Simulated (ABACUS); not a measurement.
## A series of single points on TbSe

System: TbSe (Fm-3m, 2 atoms in the cell).
Method: Kohn-Sham DFT of a periodic cell, PBE, PseudoDojo NC SR 0.4.1 PBE standard, lanthanides 3+ (f in core), spin-polarised (ABACUS 3.10.1).

The 7 runs differ only in the geometry, by an even scaling of the cell at fixed fractional positions. The structure derives from an entry of the Crystallography Open Database.

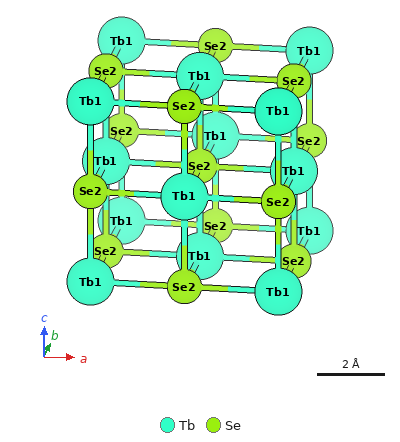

Figure 1. The structure of run 4 (ball-and-stick view of the cell 4 times as large as that of the calculation, set on its symmetry axes, seen at an oblique angle; atoms are numbered from 1 in the order of the input).

## Input of run 4
```
INPUT_PARAMETERS
suffix              TbSe
calculation         scf
basis_type          lcao
pseudo_dir          ./
orbital_dir         ./
symmetry            1
dft_functional      pbe
ecutwfc             100
pseudo_rcut         10
nspin               2
nbands              18
ks_solver           genelpa
smearing_method     fd
smearing_sigma      0.00367493
scf_thr             1e-07
scf_nmax            100
mixing_type         broyden
mixing_beta         0.4
cal_force           1
cal_stress          1
out_mul             1
```

## File STRU of run 4
```
ATOMIC_SPECIES
Tb 158.9254 Tb.upf
Se 78.9710 Se.upf

NUMERICAL_ORBITAL
Tb_confined-atom_8au_3s2p2d1f.orb
Se_confined-atom_7au_2s2p2d.orb

LATTICE_CONSTANT
1.8897261246

LATTICE_VECTORS
0.0000000000 2.8705000000 2.8705000000
2.8705000000 0.0000000000 2.8705000000
2.8705000000 2.8705000000 0.0000000000

ATOMIC_POSITIONS
Direct

Tb
0.0
1
0.0000000000 0.0000000000 0.0000000000 1 1 1 mag 0

Se
0.0
1
0.5000000000 0.5000000000 0.5000000000 1 1 1 mag 0
```

## File KPT of run 4
```
K_POINTS
0
Gamma
8 8 8 0 0 0
```

Command:
```bash
OMP_NUM_THREADS=1 mpirun -np 4 abacus > log
```

Run 5 differs from it as follows:
```diff
-0.0000000000 2.8705000000 2.8705000000
-2.8705000000 0.0000000000 2.8705000000
-2.8705000000 2.8705000000 0.0000000000
+0.0000000000 2.8895104878 2.8895104878
+2.8895104878 0.0000000000 2.8895104878
+2.8895104878 2.8895104878 0.0000000000
```

## Results, with one run withheld

| run | volume per atom (Å³) | free energy per atom, from the lowest run given (meV) | pressure (GPa) |
| --- | --- | --- | --- |
| 1 | 22.233 | 49.67 | 8.61 |
| 2 | 22.706 | 27.79 | 6.26 |
| 3 | 23.179 | 12.53 | 4.14 |
| 4 | 23.652 | 3.16 | 2.23 |
| 5 | 24.125 | ? | ? |
| 6 | 24.598 | 0.00 | −1.04 |
| 7 | 25.071 | 5.13 | −2.45 |

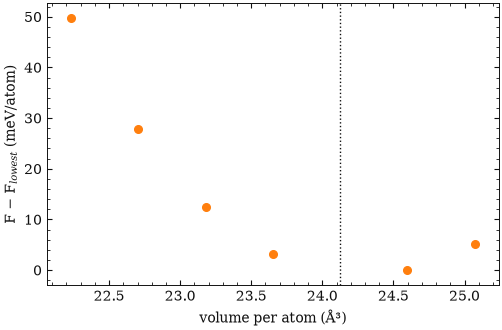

Figure 2. Free energy per atom of the runs given; the dotted line marks run 5.

What should run 5 give?

A cubic polynomial in V^(−2/3) (the Birch–Murnaghan form), fitted to the 6 runs given, misses them by at most 0.02 meV per atom. With x = V^(−2/3) − 0.12175 Å⁻², it reads F = 4.893 + 4819.9 x + 9.7913e+05 x² + 1.4993e+06 x³ (meV per atom). At run 5 it gives −0.82 meV per atom, and the run itself gives −0.93. The slope of the fit gives a pressure −dF/dV of 0.51 GPa there, and the run prints 0.51 GPa. The fit has its minimum at 24.276 Å³ per atom, where V d²F/dV² gives 80.8 GPa: the bulk modulus at this level, since symmetry fixes the shape and the positions.

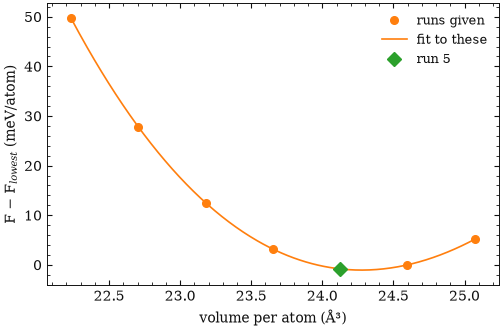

Figure 3. The fit and the withheld run.

## Some lines of the output (run 5)
```
[...]
 E_Fermi        0.9748725918         13.2638220723
 E_Fermi        0.9749362571         13.2646882834
 E_Fermi        0.9749785875         13.2652642181
 E_Fermi        0.9749883033         13.2653964084
 E_Fermi        0.9749880954         13.2653935799
 E_Fermi        0.9749875541         13.2653862152
 E_Fermi        0.9749877826         13.2653893240
 E_Fermi        0.9749880073         13.2653923803
 E_KS(sigma->0) -328.0219114480      -4462.9670645440
 E_Fermi        0.9749881941         13.2653949219
 final etot is -4462.9726582 eV
 EFERMI = 13.265394922 eV
 TOTAL-PRESSURE: 5.095222 KBAR
 !FINAL_ETOT_IS -4462.9726582311759557 eV
```

Notes: Points of doubt noted for this run: f electrons in core; home made orbitals.

Wall time of the runs with 2 atoms in the input: PBE single point, 13 s; PBE equation of state (6 runs), 11 to 15 s each. They ran on 4 MPI ranks of Intel Xeon Platinum 8581C (Emerald Rapids). Each time covers all that its run computed. The hosts were shared, so the times are rough.
